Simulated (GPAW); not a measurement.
# HgS (Fm-3m) in GPAW: reference runs

Aim: a first look at HgS with PBE, on the cell as given and on a disturbed one.

Everything below comes from runs of GPAW 26.7.0. Logs are shortened: lines on timing, memory, paths and dates and some standing lists are left out, and cuts for length are marked. The log counts tension as positive stress, the text compression.

## 1. Starting point

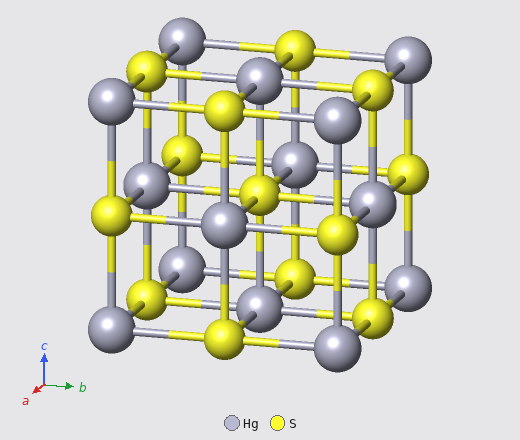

The structure, seen slightly off an axis (mercury light grey, sulfur yellow).

Measurements of this composition are mostly on another form, of space group No. 152.

## 2. Single point, PBE

run.py

```python
from ase import Atoms
from ase.dft.bandgap import bandgap
from ase.io import write
from ase.units import Bohr, GPa
from gpaw import GPAW, PW
from gpaw.elf import elf_from_dft_calculation

atoms = Atoms(['Hg', 'S'],
              cell=[[0.0, 2.790765, 2.790765],
                    [2.790765, 0.0, 2.790765],
                    [2.790765, 2.790765, 0.0]],
              scaled_positions=[[0.0, 0.0, 0.0],
                                [0.5, 0.5, 0.5]],
              pbc=True)

calc = GPAW(mode=PW(600),
            xc='PBE',
            kpts={'size': (8, 8, 8), 'gamma': True},
            occupations={'name': 'fermi-dirac', 'width': 0.05},
            nbands=18,
            convergence={'density': 1e-05, 'energy': 1e-05},
            maxiter=150,
            txt='gpaw.txt')
atoms.calc = calc
energy = atoms.get_potential_energy()
forces = atoms.get_forces()
stress = atoms.get_stress()
calc.write('gs.gpw')
write('result.traj', atoms)
print(f'Energy: {energy:.6f} eV')
print('Forces (eV/A):')
print(forces.round(4))
print('Stress (GPa):', (stress / GPa).round(3))
print('Fermi level:', round(calc.get_fermi_level(), 4), 'eV')
print(f'Gap: {bandgap(calc)[0]:.4f} eV, direct: {bandgap(calc, direct=True)[0]:.4f} eV')

# fields on the real-space grid
write('density.cube', atoms, data=calc.get_pseudo_density() * Bohr**3)
write('potential.cube', atoms, data=calc.get_electrostatic_potential())
write('elf.cube', atoms, data=elf_from_dft_calculation(calc).data)
```

Potentials or basis: GPAW PAW data sets (gpaw-data 1.2.1), pw.

Launch:

```sh
> OMP_NUM_THREADS=1 python run.py
```

gpaw.txt:

```text
__  _  _
 | _ |_)|_||  |
 |__||  | ||/\| - 26.7.0

Input parameters:
  mode=PW(ecut=600.0),
  convergence={'density': 1e-05, 'energy': 1e-05},
  kpts=MonkhorstPack(size=(8, 8, 8), gamma=True),
  maxiter=150,
  nbands=18,
  occupations=Occupations(name='fermi-dirac', width=0.05),
  xc=XC(name='PBE')

Diagonalizing LCAO Hamiltonian
Converting LCAO to pw mode

                S

       Hg

Atoms  # Å, Bohr magnetons
|   | symbol |        x |        y |        z |    initial magnetic moments |
|---|--------|----------|----------|----------|-----------------------------|
| 0 |     Hg | 0.000000 | 0.000000 | 0.000000 | ( 0.0000,  0.0000,  0.0000) |
| 1 |      S | 2.790765 | 2.790765 | 2.790765 | ( 0.0000,  0.0000,  0.0000) |

Unit cell  # Å
| periodic |        x |        y |        z |  lengths |    angles |
|----------|----------|----------|----------|----------|-----------|
|      yes | 0.000000 | 2.790765 | 2.790765 | 3.946738 | 60.000000 |
|      yes | 2.790765 | 0.000000 | 2.790765 | 3.946738 | 60.000000 |
|      yes | 2.790765 | 2.790765 | 0.000000 | 3.946738 | 60.000000 |

Number of symmetries: 48
Symmetry operations  # r_c * U_cc + t_c -> r_c
|    | kind |            matrix            |
|----|------|------------------------------|
|  0 |  σ   |  1, 0, 0,  1, 0,-1,  1,-1, 0 |
|  1 |  C2  |  1, 0, 0,  1,-1, 0,  1, 0,-1 |
|  2 |  E   |  1, 0, 0,  0, 1, 0,  0, 0, 1 |
|  3 |  σ   |  1, 0, 0,  0, 0, 1,  0, 1, 0 |
|  4 |  C4  |  1, 0,-1,  1, 0, 0,  1,-1, 0 |
|  5 |  S6  |  1, 0,-1,  1,-1, 0,  1, 0, 0 |
|  6 |  σ   |  1, 0,-1,  0, 1,-1,  0, 0,-1 |
|  7 |  C3  |  1, 0,-1,  0, 0,-1,  0, 1,-1 |
|  8 |  S6  |  1,-1, 0,  1, 0, 0,  1, 0,-1 |
|  9 |  C4  |  1,-1, 0,  1, 0,-1,  1, 0, 0 |
| 10 |  C3  |  1,-1, 0,  0,-1, 1,  0,-1, 0 |
| 11 |  σ   |  1,-1, 0,  0,-1, 0,  0,-1, 1 |
| 12 |  σ   |  0, 1, 0,  1, 0, 0,  0, 0, 1 |
| 13 |  C4  |  0, 1, 0,  0, 1,-1, -1, 1, 0 |
| 14 |  C3  |  0, 1, 0,  0, 0, 1,  1, 0, 0 |
| 15 |  S6  |  0, 1, 0, -1, 1, 0,  0, 1,-1 |
| 16 |  C2  |  0, 1,-1,  1, 0,-1,  0, 0,-1 |
| 17 |  σ   |  0, 1,-1,  0, 1, 0, -1, 1, 0 |
| 18 |  S4  |  0, 1,-1,  0, 0,-1,  1, 0,-1 |
| 19 |  C4  |  0, 1,-1, -1, 1, 0,  0, 1, 0 |
| 20 |  C3  |  0, 0, 1,  1, 0, 0,  0, 1, 0 |
| 21 |  σ   |  0, 0, 1,  0, 1, 0,  1, 0, 0 |
| 22 |  S6  |  0, 0, 1,  0,-1, 1, -1, 0, 1 |
| 23 |  C4  |  0, 0, 1, -1, 0, 1,  0,-1, 1 |
| 24 |  S4  |  0, 0,-1,  1, 0,-1,  0, 1,-1 |
| 25 |  C3  |  0, 0,-1,  0, 1,-1,  1, 0,-1 |
| 26 |  C2  |  0, 0,-1,  0,-1, 0, -1, 0, 0 |
| 27 |  S6  |  0, 0,-1, -1, 0, 0,  0,-1, 0 |
| 28 |  S4  |  0,-1, 1,  1,-1, 0,  0,-1, 0 |
| 29 |  C4  |  0,-1, 1,  0, 0, 1, -1, 0, 1 |
| 30 |  C2  |  0,-1, 1,  0,-1, 0,  1,-1, 0 |
| 31 |  σ   |  0,-1, 1, -1, 0, 1,  0, 0, 1 |
| 32 |  C3  |  0,-1, 0,  1,-1, 0,  0,-1, 1 |
| 33 |  S6  |  0,-1, 0,  0, 0,-1, -1, 0, 0 |
| 34 |  S4  |  0,-1, 0,  0,-1, 1,  1,-1, 0 |
| 35 |  C2  |  0,-1, 0, -1, 0, 0,  0, 0,-1 |
| 36 |  C2  | -1, 1, 0,  0, 1, 0,  0, 1,-1 |
| 37 |  S6  | -1, 1, 0,  0, 1,-1,  0, 1, 0 |
| 38 |  S4  | -1, 1, 0, -1, 0, 1, -1, 0, 0 |
| 39 |  C3  | -1, 1, 0, -1, 0, 0, -1, 0, 1 |
| 40 |  S6  | -1, 0, 1,  0, 0, 1,  0,-1, 1 |
| 41 |  C2  | -1, 0, 1,  0,-1, 1,  0, 0, 1 |
| 42 |  C3  | -1, 0, 1, -1, 1, 0, -1, 0, 0 |
| 43 |  S4  | -1, 0, 1, -1, 0, 0, -1, 1, 0 |
| 44 |  C2  | -1, 0, 0,  0, 0,-1,  0,-1, 0 |
| 45 |  i   | -1, 0, 0,  0,-1, 0,  0, 0,-1 |
| 46 |  σ   | -1, 0, 0, -1, 1, 0, -1, 0, 1 |
| 47 |  C2  | -1, 0, 0, -1, 0, 1, -1, 1, 0 |

BZ-sampling:
  Number of BZ points: 512
  Number of IBZ points: 29

  Monkhorst-Pack size: [8, 8, 8]
  Monkhorst-Pack shift: [0.0625, 0.0625, 0.0625]

K-points  # in reciprocal-cell coordinates
|     |                                coordinates |     weight |
|-----|--------------------------------------------|------------|
|   0 | (  0.00000000,   0.00000000,   0.00000000) | 0.00195312 |
|   1 | (  0.12500000,   0.12500000,   0.00000000) | 0.01171875 |
|   2 | (  0.12500000,   0.12500000,   0.12500000) | 0.01562500 |
|   3 | (  0.25000000,   0.12500000,   0.12500000) | 0.02343750 |
|   4 | (  0.25000000,   0.25000000,   0.00000000) | 0.01171875 |
|   5 | (  0.25000000,   0.25000000,   0.12500000) | 0.04687500 |
|   6 | (  0.25000000,   0.25000000,   0.25000000) | 0.01562500 |
|   7 | (  0.37500000,   0.25000000,  -0.37500000) | 0.04687500 |
|   8 | (  0.37500000,   0.25000000,   0.12500000) | 0.04687500 |
|   9 | (  0.37500000,   0.25000000,   0.25000000) | 0.04687500 |
| ... |                                            |            |
|  28 | (  0.50000000,   0.50000000,   0.50000000) | 0.00781250 |

Plane wave coefficients: 1475
Cutoff: 600.0 eV

Spin-components: 1 (collinear spins)
Bands:           18
Projectors:      11
Spin-degeneracy: 2
Datatype:        complex128

Parallelization:
  kpt:    1
  domain: 1
  band:   1

Density:
  Valence electrons: 24.0
  Components: 1
  Grid points: [24 24 24]
  Charge: 0.0  # |e|

Potential:
  Grid points: [24 24 24]

species:
  Hg:
    name:    Mercury
    Z:       80.0
    valence: 18
    core:    62
    charge:  0.0  # [|e|]
    compensation charges:
      type: gauss
      rc: 0.41  # [Å]
      lmax: 2
    cutoffs:
      filter: 2.17  # [Å]
      core: 2.06  # [Å]
    projectors
    | kind |    occ | energy [eV] | rcut [Å] |
    |------|--------|-------------|----------|
    |   6s |  2.000 |      -6.783 |    1.307 |
    |   5p |  6.000 |     -66.572 |    1.291 |
    |   6p |  0.000 |      -1.056 |    1.291 |
    |   5d | 10.000 |      -9.891 |    1.302 |
    |    s |        |      20.429 |    1.307 |
    |    d |        |      17.320 |    1.302 |

    Using partial waves for Hg as LCAO basis

  S:
    name:    Sulfur
    Z:       16.0
    valence: 6
    core:    10
    charge:  0.0  # [|e|]
    compensation charges:
      type: gauss
      rc: 0.24  # [Å]
      lmax: 2
    cutoffs:
      filter: 1.77  # [Å]
      core: 1.66  # [Å]
    projectors
    | kind |    occ | energy [eV] | rcut [Å] |
    |------|--------|-------------|----------|
    |   3s |  2.000 |     -17.254 |    0.974 |
    |   3p |  4.000 |      -7.008 |    0.979 |
    |    s |        |       9.957 |    0.974 |
    |    p |        |      20.203 |    0.979 |
    |    d |        |       0.000 |    0.900 |

    Using partial waves for S as LCAO basis

Reference energy: -544013.398625  # eV

eigensolver:
  PPCG
  Converge bands: occupied
  niter=2

density mixing:
  MSR1-Mixer
  Pratt-step length: 0.05
  Maximum mixing coefficient: 0.75
  Old densities: 10
  SVD Regularization: 0.005
  Good broyden scale: 1.0
  Trust region scale: 1.0
  Backstep threshold: 4.0
  History deletion threshold: 6.0
  Fourier metric: weight=20.0, sigma=0.015

occupation numbers:
  Fermi-Dirac:
    width: 0.0500  # eV

poisson solver:
  ecut: 4800.0  # eV

xc functional:
  name: PBE with 2 nearest neighbor stencil

convergence criteria:
- Maximum integral of absolute [dens]ity change: 1e-05 electrons / valence electron
- Maximum [total energy] change in last 3 cyles: 1e-05 eV / valence electron
- Maximum integral of absolute [eigenst]ate change: 4e-08 eV^2 / valence electron
maximum number of iterations: 150

SCF iterations
|iter     | |      energy | eigst |  dens |
|---------|-|-------------|-------|-------|
|iter:   1| |   -5.346298 | -0.18 |       |
|iter:   2| |   -5.245539 | -2.13 | -1.27 |
|iter:   3| |   -4.998600 | -1.80 | -1.32 |
|iter:   4| |   -5.016109 | -2.61 | -1.83 |
|iter:   5| |   -5.022645 | -3.10 | -2.21 |
|iter:   6| |   -5.023115 | -4.50 | -3.16 |
|iter:   7| |   -5.023194 | -5.02 | -3.71 |
|iter:   8| |   -5.023194c| -7.00 | -4.48 |
|iter:   9| |   -5.023194c| -7.82c| -5.03c|

Converged in 9 steps
Energy contributions relative to reference atoms: (reference = -544013.398625)

Energy contributions:
  Kinetic:          27.063252
  Coulomb:         -22.219979
  Zero:             -2.105817
  External:          0.000000
  Xc:               -7.756170
  Entropy:          -0.008961
  Spinorbit:         0.000000
  ----------------------------
  Free energy:      -5.027675
  Extrapolated:     -5.023194

dipole moment: (-19.089447, -19.089447, -19.089447)  # |e|*Ang

Fermi level: 5.722
Eigenvalues  # (at kpt = [0.000, 0.000, 0.000])
| band index |      eig [eV] | occ [0-2] |
|------------|---------------|-----------|
|          0 |       -56.934 |     2.000 |
|        ... |               |           |
|          5 |        -0.564 |     2.000 |
|          6 |        -0.564 |     2.000 |
|          7 |        -0.559 |     2.000 |
|          8 |        -0.559 |     2.000 |
|          9 |         4.494 |     2.000 |
|         10 |         4.494 |     2.000 |
|         11 |         4.494 |     2.000 |
|         12 |         4.960 |     2.000 |
|         13 |        15.255 |     0.000 |
|         14 |        15.255 |     0.000 |
|         15 |        15.255 |     0.000 |
|         16 |        16.690 |     0.000 |
|         17 |        16.690 |     0.000 |

No gap
No difference between direct/indirect transitions

Forces  # eV/Ang
|        x |        y |        z |
|----------|----------|----------|
|  0.00000 | -0.00000 | -0.00000 |  # Hg   0
| -0.00000 |  0.00000 |  0.00000 |  # S    1

Stress tensor  # eV/Ang^3
|        x |        y |        z |
|----------|----------|----------|
| 0.001523 | 0.000000 | 0.000000 |
| 0.000000 | 0.001523 | 0.000000 |
| 0.000000 | 0.000000 | 0.001523 |

# Writing to gs.gpw (mode='')
```

Run time: 14 s. Hardware: 1 thread of Intel Xeon at 2.60GHz (Ice Lake), shared host; peak memory 0.16 GiB.

Results:

- Free energy: -5.0277 eV
- Pressure: -0.2 GPa
- Band gap on the k mesh: none (metal or under the smearing width)

Levels at points of the mesh, in eV from the Fermi level:
```
           k point  band 9  band 10  band 11  band 12  band 13  band 14
(0.00, 0.00, 0.00)   -6.28    -1.23    -1.23    -1.23    -0.76     9.53
(0.50, 0.50, 0.00)   -5.28    -4.31    -2.44    -2.44    -1.47     6.69
(0.50, 0.50, 0.50)   -5.97    -4.84     0.11     0.11     3.18     4.87
```

The maps below are laid out on the conventional cell.

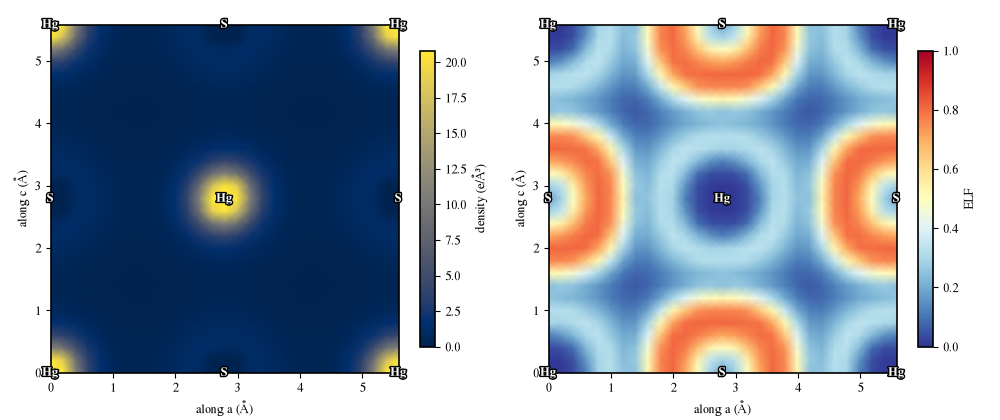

Density (left) and ELF (right) in the ac plane at y = 0.000 (fractional), which holds Hg and S. Only atoms in the plane are labelled; the density scale stops at 20.82 e/Å³. Both are smooth PAW fields of the valence electrons: close to the nuclei they are not physical.

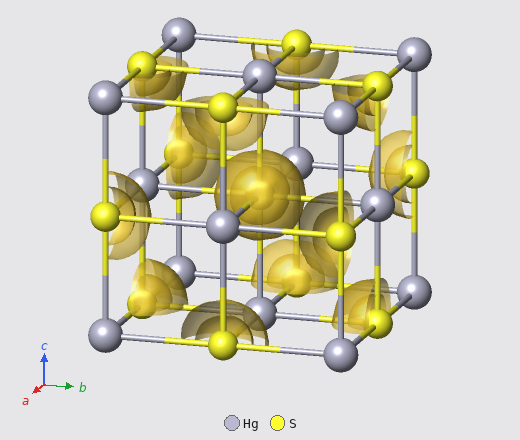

Surface of ELF = 0.76, just under the lower of the main maxima, in one cell; it is cut at the cell's faces.

Maxima of ELF: 0.82 in the shell around S, 0.8 Å from S.

Spin-orbit coupling is left out, which matters for the levels of Hg.

## 3. Single point, PBE (atoms moved at random, drawn with an rms of 0.05 Å)

run.py

```python
from ase.dft.bandgap import bandgap
from ase.io import read, write
from ase.units import GPa
from gpaw import GPAW, PW

atoms = read('HgS.xyz')

calc = GPAW(mode=PW(600),
            xc='PBE',
            kpts={'size': (8, 8, 8), 'gamma': True},
            occupations={'name': 'fermi-dirac', 'width': 0.05},
            nbands=18,
            convergence={'density': 1e-05, 'energy': 1e-05},
            maxiter=150,
            txt='gpaw.txt')
atoms.calc = calc
energy = atoms.get_potential_energy()
forces = atoms.get_forces()
stress = atoms.get_stress()
calc.write('gs.gpw')
write('result.traj', atoms)
print(f'Energy: {energy:.6f} eV')
print('Forces (eV/A):')
print(forces.round(4))
print('Stress (GPa):', (stress / GPa).round(3))
print('Fermi level:', round(calc.get_fermi_level(), 4), 'eV')
print(f'Gap: {bandgap(calc)[0]:.4f} eV, direct: {bandgap(calc, direct=True)[0]:.4f} eV')
```

HgS.xyz

```xyz
2
Lattice="0.0000000000 2.7907650000 2.7907650000 2.7907650000 0.0000000000 2.7907650000 2.7907650000 2.7907650000 0.0000000000" Properties=species:S:1:pos:R:3 pbc="T T T"
Hg     0.0177436839     -0.0342119881     -0.0201353695
S      2.7819489734      2.8128622773      2.7833499374
```

Potentials or basis: GPAW PAW data sets (gpaw-data 1.2.1), pw.

Launch:

```sh
> OMP_NUM_THREADS=1 python run.py
```

It took 94 s on 1 thread of Intel Xeon at 2.60GHz (Ice Lake), shared host; peak memory 0.33 GiB.

Results (log left out):

```
Free energy            : -5.0244 eV
Pressure               : -0.1 GPa
Largest force          : 0.104 eV/Å
Band gap on the k mesh : none (metal or under the smearing width)
```

Forces in eV/Å, atoms in the order of the input:
```
Hg  -0.042  0.093  0.020
S    0.042 -0.093 -0.020
```

Stress tensor (GPa, compression positive):
```
-0.19  0.02  0.00
 0.02 -0.02 -0.01
 0.00 -0.01 -0.23
```

Levels at points of the mesh, in eV from the Fermi level:
```
           k point  band 8  band 9  band 10  band 11  band 12  band 13  band 14
(0.00, 0.00, 0.00)   -6.28   -6.28    -1.22    -1.22    -1.21    -0.75     9.48
(0.00, 0.00, 0.50)   -5.97   -5.97    -4.84     0.10     0.10     3.19     4.87
(0.00, 0.50, 0.00)   -5.97   -5.97    -4.84     0.10     0.11     3.18     4.88
(0.00, 0.50, 0.50)   -5.86   -5.28    -4.31    -2.44    -2.43    -1.44     6.67
(0.50, 0.00, 0.00)   -5.97   -5.97    -4.83     0.11     0.11     3.18     4.88
(0.50, 0.00, 0.50)   -5.86   -5.28    -4.32    -2.44    -2.44    -1.44     6.69
(0.50, 0.50, 0.00)   -5.86   -5.28    -4.31    -2.44    -2.43    -1.44     6.67
(0.50, 0.50, 0.50)   -5.97   -5.97    -4.84     0.10     0.11     3.19     4.87
```

Spin-orbit coupling is left out, which matters for the levels of Hg.
